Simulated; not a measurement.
# Geometry relaxation of FeBiO$_{3}$ (part 1 of 2)

FeBiO$_{3}$ (R3c, 10 atoms in the cell), computed with DFT PBE+U, scalar-relativistic, plane waves, PAW, Ueff = 4 eV on Fe d, spin-polarised.

The structure derives from an entry of the Crystallography Open Database. Figures and captions count atoms from 1; the log counts them from 0 in places.

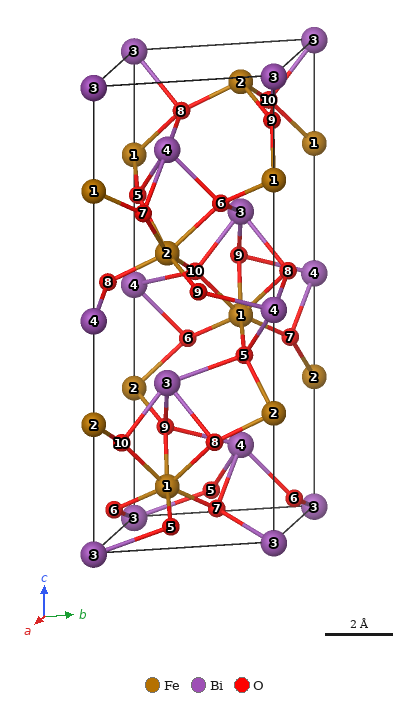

The input geometry (ball-and-stick view of the cell 3 times as large as that of the calculation, set on its symmetry axes, seen slightly off an axis; atoms are numbered from 1 in the order of the input). An atom can appear more than once, as a periodic image. Near neighbours in the periodic cell (some may lie outside the picture): Fe has 6 O at 1.98 to 2.20 Å; Bi has 6 O at 2.30 to 2.50 Å; O has 2 Bi at 2.30 to 2.50 Å and 2 Fe at 1.98 to 2.20 Å.

## Input file
```yaml
crystal:
  lattice:
    - [2.827732879, 1.632592339, 4.7464367135]
    - [-2.827732879, 1.632592339, 4.7464367135]
    - [0.0, -3.2651846777, 4.7464367136]
  atoms:
    - { symbol: Fe, position: [0.2244258027, 0.2244258027, 0.2244258027], spin: 4.28 }
    - { symbol: Fe, position: [0.7244258027, 0.7244258027, 0.7244258027], spin: 4.28 }
    - { symbol: Bi, position: [0.0028938816, 0.0028938816, 0.0028938816] }
    - { symbol: Bi, position: [0.5028938816, 0.5028938816, 0.5028938816] }
    - { symbol: O, position: [0.3846960892, 0.5378662167, 0.9342180097] }
    - { symbol: O, position: [0.9342180097, 0.3846960892, 0.5378662167] }
    - { symbol: O, position: [0.5378662167, 0.9342180097, 0.3846960892] }
    - { symbol: O, position: [0.4342180097, 0.0378662167, 0.8846960892] }
    - { symbol: O, position: [0.0378662167, 0.8846960892, 0.4342180097] }
    - { symbol: O, position: [0.8846960892, 0.4342180097, 0.0378662167] }
basis:
  ecutwfc: 420
  ecutrho_ratio: 4
kpoints:
  mp_grid: { grid: [4, 4, 4] }
hamiltonian:
  xc: pbe
  hubbard: { sites: [{ species: Fe, l: d, u_eff: 4.0 }] }
scf:
  occupations: { method: gaussian, width: 0.05 }
  lower_state_search: "off"
output:
  forces: true
  stress: true
  eigenvalues: true
  populations: true
magnetization:
  spin_polarized: true
relax:
  f_tol: 0.01
  max_steps: 40
  cell: { stress_tol: 0.1, fix: [volume] }
checkpoint:
  read: start.run
  write: ck
  compress: false
  write_wavefunctions: false
  write_every: 100000
```

Launched with:
```bash
dft run input.yaml --threads 4 --pin off --max-ram 10240MiB --backend cpu --events-out ev --progress --plain --runs-dir out
```

## Log
```
Warning: checkpoint.read: spin seed differs: saved fe8a39ab9824…, current 4c883d43a85c…; the loaded state replaces the seed-built initial guess (but the starting_ns of a DFT+U solve that opens without the state's occupation matrices), so the run may converge into the producing seed's basin, or, where the symmetry group that follows from this deck's starting moments and starting_ns does not hold the saved magnetisation, lose that magnetisation at its first build. Where atoms have moved since the state was saved, this difference can also decide whether moments are moved with them. A self-consistent run of this deck without the state starts from its starting moments and, under a DFT+U term, its starting_ns
Fe: projections on atomic orbitals take those of the free atom [Ne] 3s2 3p6 3d6 4s2, of charge +0.00 (hamiltonian.pseudopotentials.projection_atoms); the dataset's partial waves leave at most 1.1e-6 of an orbital's norm unspanned inside its sphere
Bi: projections on atomic orbitals take those of the free atom [Xe 4f14] 5d10 6s2 6p3, of charge +0.00 (hamiltonian.pseudopotentials.projection_atoms); the dataset's partial waves leave at most 4.7e-5 of an orbital's norm unspanned inside its sphere
O: projections on atomic orbitals take those of the free atom [He] 2s2 2p4, of charge +0.00 (hamiltonian.pseudopotentials.projection_atoms); the dataset's partial waves leave at most 1.9e-8 of an orbital's norm unspanned inside its sphere
Engine: dft, x86_64-unknown-linux-gnu
Pseudopotentials: kind: paw
Pseudopotential: Fe, paw, valence charge 16, recommended cutoff 420 eV (normal), Fe.paw
Pseudopotential: Bi, paw, valence charge 15, recommended cutoff 420 eV (normal), Bi.paw
Pseudopotential: O, paw, valence charge 6, recommended cutoff 420 eV (normal), O.paw
Functional definition: PBE
  parameter kappa = 0.804
  parameter beta = 0.06672455060314922
  exchange = pbe_x(kappa = kappa, mu = beta*pi^2/3)
  correlation = pbe_c(beta = beta)
Crystal: 10 atoms, lattice volume = 131.473 Å³
Basis set: ecut = 420 eV, 2607 PW (Γ), exchange–correlation on 80×80×80 points (8 copies of the dense FFT grid, shifted against one another)
Bands: 64, of which v1, the nominal top of the filled ones, is band 49 counted from 1 (48 counted from 0)
Symmetry: 6 space group operations
Space group: R3c (ITA 161), of the structure as read, at distance tolerance 5.1e-5 Å
Magnetic group: BNS 161.69 (UNI 1299), of the structure as read, at distance tolerance 5.1e-5 Å
k-points: 13 of 64 (time reversal used)
Non-local potential: Fe, projectors of the file, l = 0: 3, l = 1: 2, l = 2: 3, l = 3: 1
Non-local potential: Bi, projectors of the file, l = 0: 2, l = 1: 2, l = 2: 2, l = 3: 2
Non-local potential: O, projectors of the file, l = 0: 2, l = 1: 2, l = 2: 1
PAW form: soft (Blöchl's): semilocal exchange-correlation on the pseudo side does not see the compensation charge
PAW one-centre angular grid: Fe, 590 points (default); XC on 64 Gauss nodes
PAW one-centre angular grid: Bi, 590 points (default); XC on 64 Gauss nodes
PAW one-centre angular grid: O, 110 points (default); XC on 64 Gauss nodes
Initial density: read from a saved state, or passed on in memory by an earlier SCF of this step, an earlier step, the calling program or the single point that the run made first
Starting moments: Σ|m| = 8.56 μB on 2 of 10 sites; this step starts from the density that it was given
Initial wavefunctions: pseudopotential atomic-orbital guess
Functional: x = pbe(κ = 0.804, μ = 0.2195149727645171), c = pbe(β = 0.06672455060314922)
iter 1 solved again at ethr=4.75e-8 eV; its pass at ethr=3.10e-3 eV (dr2=4.66e-5 eV) is discarded
SCF iter   1: F=—  HF=-37152.264688 eV  |F-HF|=—  |Δ(HF+E_count)|=         —  Δρ=4.18e-7 (↑3.08e-7 ↓4.18e-7)  dr2=3.84e-10  dr2_m=3.84e-11  M=10.000 μB ∫|m|=10.013 μB  β_m=0.30  ethr=4.75e-8  ⟨swp⟩=4.1  Hψ=11433  notcnv=0
eigensolver tolerance schedule: the retry pair's looser diagonalisation over-reported the residual by 121259.00 of it (diagonalisation noise at an unbounded share of the residual, at the tolerance the schedule requests for it); recorded, not acted on — ethr = c·dr2/N_el stays at c = 1.0e-1
preconditioner: auto → Resta (q_TF=auto, 2.598 Å⁻¹)  ε∞=4.5  [insulator: Δε(μ)=1.386 eV  Ē_g=15.652 eV  σ=0.050 eV  W_gap=1.00  n_scr=44 (ndim 8)  ℏωp=29.3 eV  f_vac=0.009  D(μ)=0.00/eV (n_scr^D=0)  ε∞_Penn≈4.5]
spin=Collinear: Resta preconditioning applied to the charge; magnetization (m = ρ↑ − ρ↓) channel mixes plain (no charge-response kernel on spin).
SCF iter   2: F=-37152.264688 eV  HF=-37152.264688 eV  |F-HF|=1.82e-10  |Δ(HF+E_count)|=   2.84e-8  Δρ=4.57e-7 (↑1.71e-7 ↓4.57e-7)  dr2=3.63e-10  dr2_m=4.92e-11  M=10.000 μB ∫|m|=10.013 μB  ethr=1.00e-12  ⟨swp⟩=7.9  Hψ=6968  notcnv=0
SCF 1 converged in 2 iterations: F = -37152.264688 eV  dr2 = 3.63e-10
  greatest PAW one-centre occupation: 1.002 electrons in one spin orbital (limit 2), on the Fe atom at site 1 (counted from 0), in its partial waves of l = 1
relax step   1: F+E_penalty+E_count = -37152.26468842 eV  Δ(F+E_penalty+E_count) = +0.000e0 eV  max|allowed force component| = 5.995e-3 eV/Å  Δτ_max = 0.0000 Å  P = +0.136 GPa  Ω = 131.473 Å³  fix = [volume]  reactions: volume +0.136 GPa  (2 SCF iters, dr2 threshold 1.00e-7 eV, accepted)
Initial density: handed on by an earlier stage of this run
Initial wavefunctions: pseudopotential atomic-orbital guess (no wavefunctions were taken with the density)
iter 1 solved again at ethr=4.76e-8 eV; its pass at ethr=3.10e-3 eV (dr2=4.66e-5 eV) is discarded
SCF iter   1: F=—  HF=-37152.264688 eV  |F-HF|=—  |Δ(HF+E_count)|=         —  Δρ=2.34e-7 (↑1.62e-7 ↓2.34e-7)  dr2=8.39e-11  dr2_m=1.48e-11  M=10.000 μB ∫|m|=10.013 μB  β_m=0.30  ethr=4.76e-8  ⟨swp⟩=4.1  Hψ=11433  notcnv=0
eigensolver tolerance schedule: the retry pair's looser diagonalisation over-reported the residual by 555655.42 of it (diagonalisation noise at an unbounded share of the residual, at the tolerance the schedule requests for it); recorded, not acted on — ethr = c·dr2/N_el stays at c = 1.0e-1
spin=Collinear: Resta preconditioning applied to the charge; magnetization (m = ρ↑ − ρ↓) channel mixes plain (no charge-response kernel on spin).
SCF iter   2: F=—  HF=-37152.264688 eV  |F-HF|=—  |Δ(HF+E_count)|=   4.14e-7  Δρ=4.80e-7 (↑2.28e-7 ↓4.80e-7)  dr2=4.26e-10  dr2_m=5.77e-11  M=10.000 μB ∫|m|=10.013 μB  β_m=0.30  ethr=1.00e-12  ⟨swp⟩=9.4  Hψ=8717  notcnv=0
SCF iter   3: F=-37152.264688 eV  HF=-37152.264688 eV  |F-HF|=1.46e-11  |Δ(HF+E_count)|=  2.91e-11  Δρ=2.51e-7 (↑1.42e-7 ↓2.51e-7)  dr2=9.11e-11  dr2_m=2.34e-11  M=10.000 μB ∫|m|=10.013 μB  ethr=1.00e-12  ⟨swp⟩=2.0  Hψ=4593  notcnv=0
SCF 2 converged in 3 iterations: F = -37152.264688 eV  dr2 = 9.11e-11
  greatest PAW one-centre occupation: 1.002 electrons in one spin orbital (limit 2), on the Fe atom at site 0 (counted from 0), in its partial waves of l = 1
relax step   2: F+E_penalty+E_count = -37152.26468842 eV  Δ(F+E_penalty+E_count) = -3.332e-9 eV  max|allowed force component| = 5.996e-3 eV/Å  Δτ_max = 0.0000 Å  P = +0.136 GPa  Ω = 131.473 Å³  fix = [volume]  reactions: volume +0.136 GPa  stress off target by 1.95e-2 GPa on what of the cell is left free  SCF on the basis re-selected at this cell (its energy is not comparable with the rows above)  (3 SCF iters)
```

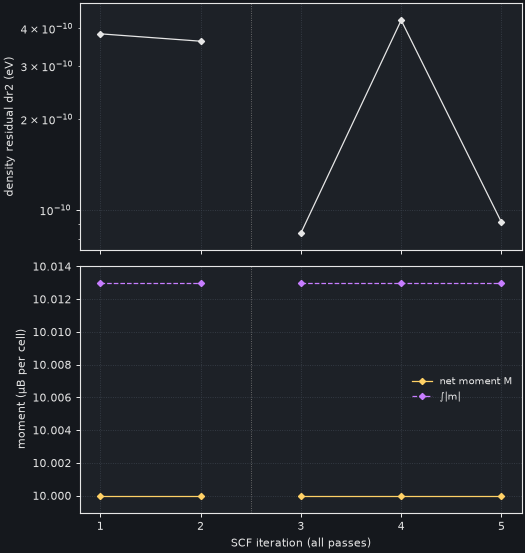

Convergence of the self-consistent field: density residual dr2 and magnetic moment against the SCF iteration. The dotted lines part the SCF passes of the relaxation: geometry steps, rejected trials and re-solves on a re-selected basis. The passes take 2 and 3 iterations. The net moment stays at 10.0 μB per cell.

```
basis re-selected at this cell: Δ(F+E_penalty+E_count) = -3.332e-9 eV, ΔP = -0.000 GPa vs the last step (what re-selecting the basis moved, of the pressure what is left beyond the Pulay correction that the steps carried, after the strain that the cell walked since its last selection, with what the two solves' SCF thresholds leave and, on support functions, any second-order correction that the steps lacked; it is no measure of the basis error at this ecutwfc). This SCF's stress stands 1.95e-2 GPa from its target on what of the cell is left free (relax.cell.stress_tol is 1.00e-1 GPa) and its largest allowed force component is 6.00e-3 eV/Å (relax.f_tol is 1.00e-2 eV/Å): within both
SCF converged after 3 iterations
Magnetization: 10.0000 μB (54.0000 up, 44.0000 down)
Absolute magnetization: 10.0124 μB (∫|ρ↑−ρ↓|, with the PAW one-centre terms)
Spin contamination: 0.0105 ħ² per cell (⟨S²⟩ above its minimum at these occupations)
Per-site moments (μB) at R_I (Å): [(3.8918490680620694, 0.8154478678009596), (3.8918490680620694, 0.8154478678009598), (0.009416793971558545, 0.9498334903866322), (0.009416793971558438, 0.9498334903866317), (0.2065551708578319, 0.8154478678009596), (0.2065551708578316, 0.8154478678009596), (0.2065551708578319, 0.8154478678009596), (0.20655517085783207, 0.8154478678009598), (0.20655517085783212, 0.8154478678009602), (0.2065551708578319, 0.8154478678009599)]
Free energy (F): -37152.264688 eV
Harris-Foulkes:  -37152.264688 eV  (|F-HF|=1.46e-11)
Internal energy: -37152.264688 eV  (E = F + TS)
E sigma→0 (E₀):  -37152.264688 eV
Fermi energy:    11.097808 eV
--- Per-component energies (eV) ---
  E_band       = -850.024504
  E_kinetic    = 2314.482857
  E_local      = -10211.906876  (includes V_loc(G=0)·N_el)
  E_nonlocal   = 1867.966080
  E_hartree    = 3862.287124
  E_xc         = -975.208311
  E_vxc        = -1148.488271  (∫ρ·V_xc dr)
  E_hubbard    = 2.735043  (on-site DFT+U / exact-exchange correction)
  E_vhub       = -17.770355  (the Hubbard potential's part of the band-sum identity)
  E_paw        = -25005.682204  (= ΣΔE_a)
  E_vpaw       = -1378.898239  (= ΣTr[D̂ρ^β])
  E_aug_tail   = 0.016032  (compensation charges beyond the density's cutoff)
  E_ewald      = -9006.954432
  E_smearing   = -0.000000  (= −TS)
  E_closure    = 0.000000  (closes the sum)
  Σ components = -37152.264688   (vs F -37152.264688, Δ=0.00e0)
```

Timing: the PBE+U fixed-volume relaxation behind this (10 atoms in its input) took 19 s of wall time on 4 threads of Intel Xeon Platinum 8259CL (Skylake/Cascade Lake), with a peak memory of 0.7 GiB. The host was shared with other jobs. The program was a development build.
